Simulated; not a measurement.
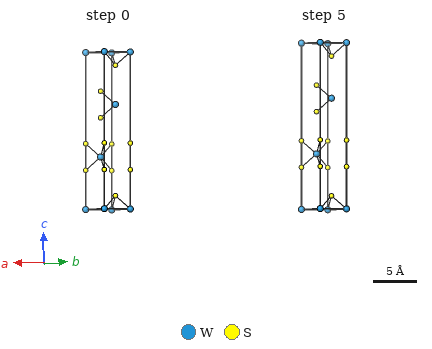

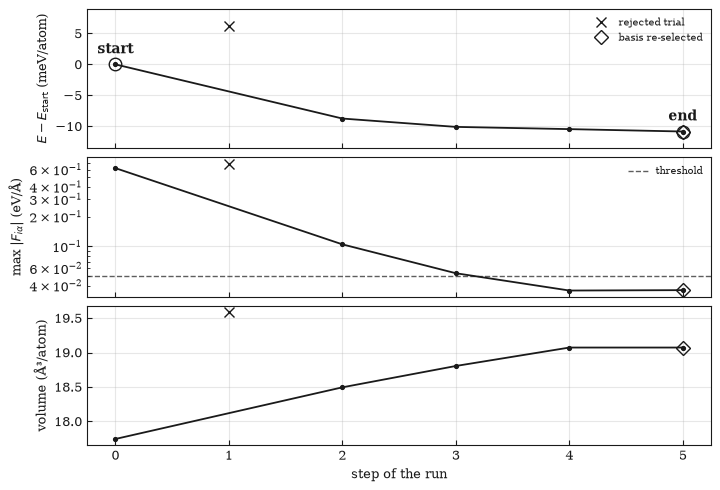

First and last geometry of a relaxation of solid WS2 (set up in R3m) (coarse preliminary run), with the history of the run. A ball-and-stick model of the conventional cell (3 times the calculation's cell), seen from a free direction. Lengths and directions refer to the drawn axes.

These are results of DFT r2SCAN, scalar-relativistic, plane waves, PAW, not measurements.

Input
```yaml
crystal:
  lattice:
    - [1.5790003843, 0.9116362969, 6.16333]
    - [-1.5790003843, 0.9116362969, 6.16333]
    - [0.0, -1.8232725938, 6.16333]
  atoms:
    - { symbol: W, position: [0.0, 0.0, 0.0] }
    - { symbol: S, position: [0.7503, 0.7503, 0.7503] }
    - { symbol: S, position: [0.581, 0.581, 0.581] }
basis:
  ecutwfc: 500
kpoints:
  mp_grid: { grid: [6, 6, 6] }
hamiltonian:
  xc: r2scan
scf:
  occupations: { method: gaussian, width: 0.1 }
output:
  forces: true
  stress: true
  eigenvalues: true
relax:
  adjacent_minimum: "off"
  f_tol: 0.05
  max_steps: 80
  cell: { stress_tol: 0.5 }
```

Command:
```bash
dft run input.yaml --threads 2 --pin off --max-ram 5120MiB --backend cpu --events-out ev --progress --plain --runs-dir out
```

**What do the curves and the structures tell?**

It converged. The largest move relative to the cell is that of S3, 0.10 Å along −c. By element the largest moves are S 0.10 Å, W 0.01 Å. Cell: a = b 3.158 → 3.182 Å (+0.8 %), c 18.490 → 19.571 Å (+5.8 %). Volume +7.5 %. Among the contacts that change: W1–W1 3.158 → 3.182 Å, W1–S2 2.391 → 2.410 Å, W1–S3 2.415 → 2.411 Å. The space group stays R3m (No. 160). After 3 accepted moves (5 points after the start) the energy has fallen by 10.8 meV per atom. Largest force component: 0.62 eV/Å at the start, 0.036 eV/Å at the end. The pressure goes from 2.58 to −0.13 GPa. The line search rejected the trial step at point 1 of the run, counted from 0. At 1 point the geometry stayed and the basis and grid were re-selected for the new cell (energy shift of 0.4 meV per atom at most each time). The run took 52 s on 2 threads of Intel(R) Xeon(R) Processor @ 2.50GHz (Skylake/Cascade Lake) (shared host), peak memory 0.52 GiB.

```json
{"step": "0", "E − E(0), meV/atom": "0.00", "largest force component, eV/Å": "0.6196", "pressure, GPa": "2.58", "volume, Å³/atom": "17.744", "note": ""}
{"step": "1", "E − E(0), meV/atom": "6.25", "largest force component, eV/Å": "0.6895", "pressure, GPa": "-0.64", "volume, Å³/atom": "19.589", "note": "rejected"}
{"step": "2", "E − E(0), meV/atom": "-8.75", "largest force component, eV/Å": "0.1048", "pressure, GPa": "0.16", "volume, Å³/atom": "18.494", "note": ""}
{"step": "3", "E − E(0), meV/atom": "-10.10", "largest force component, eV/Å": "0.0535", "pressure, GPa": "0.30", "volume, Å³/atom": "18.804", "note": ""}
{"step": "4", "E − E(0), meV/atom": "-10.46", "largest force component, eV/Å": "0.0357", "pressure, GPa": "-0.13", "volume, Å³/atom": "19.072", "note": ""}
{"step": "5", "E − E(0), meV/atom": "-10.85", "largest force component, eV/Å": "0.0361", "pressure, GPa": "-0.13", "volume, Å³/atom": "19.072", "note": "same geometry, new basis"}
```
